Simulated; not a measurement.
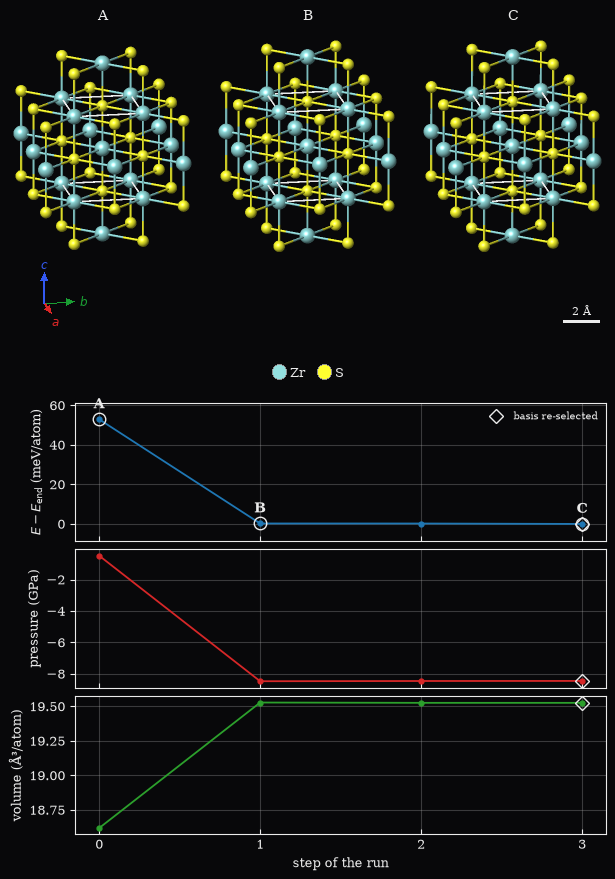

Frames of a relaxation of crystalline ZrS (set up in I4/mmm), marked on the history of the run. The picture is a ball-and-stick view of the conventional cell (2 times the calculation's cell), seen slightly off an axis. Lengths and directions refer to the drawn axes.

Case: film's bulk on the substrate's plane, third vector and atoms relaxed.

Level of theory: DFT PBE, scalar-relativistic, plane waves, PAW.

Input
```yaml
crystal:
  lattice:
    - [3.8926748905, 0.0, 0.0]
    - [0.0, 3.8926748905, 0.0]
    - [-1.9463374453, -1.9463374453, 2.4574663821]
  atoms:
    - { symbol: Zr, position: [0.0, 0.0, 0.0] }
    - { symbol: S, position: [0.5, 0.5, 0.0] }
basis:
  ecutwfc: 420
kpoints:
  mp_grid: { grid: [9, 9, 14] }
hamiltonian:
  xc: pbe
scf:
  occupations: { method: gaussian, width: 0.1 }
output:
  forces: true
  stress: true
  eigenvalues: true
relax:
  adjacent_minimum: "off"
  f_tol: 0.01
  max_steps: 50
  cell: { fix: [a, b, gamma], stress_tol: 0.1 }
```

Command:
```bash
dft run input.yaml --threads 4 --pin off --max-ram 10240MiB --backend cpu --events-out ev --progress --plain --runs-dir out
```

What happens along the run?

No atom moves by more than 0.005 Å relative to the cell. Cell: a = b unchanged at 3.893 Å, c 4.915 → 5.154 Å (+4.9 %), α 90.0° → 89.8°, β 90.0° → 89.8°. Volume +4.9 %. Near-neighbour distances that change, for instance: Zr1–S2 2.457 → 2.577 Å. Within 0.06 Å the space group is I4/mmm at the start and I4/mmm at the end; at a tighter tolerance small leftover displacements or strains of the cell lower it. The energy falls by 52.9 meV per atom in 2 accepted moves (3 points after the start). All forces vanish by symmetry, so only the cell relaxes. The pressure goes from −0.48 to −8.45 GPa. At 1 point the geometry stayed and the basis and grid were re-selected for the new cell (energy shift of 0.2 meV per atom at most each time). The run took 6.2 s on 4 threads of Intel(R) Xeon(R) 6975P-C (Granite Rapids) (shared host), peak memory 0.54 GiB. From step 0 to 1: volume +4.9 %, energy −52.7 meV per atom. From step 1 to 3: energy −0.2 meV per atom.

```
step  E − E(0), meV/atom  pressure, GPa  volume, Å³/atom                      note
   0                0.00          -0.48           18.619                          
   1              -52.71          -8.47           19.528                          
   2              -52.73          -8.45           19.526                          
   3              -52.94          -8.45           19.526  same geometry, new basis
```
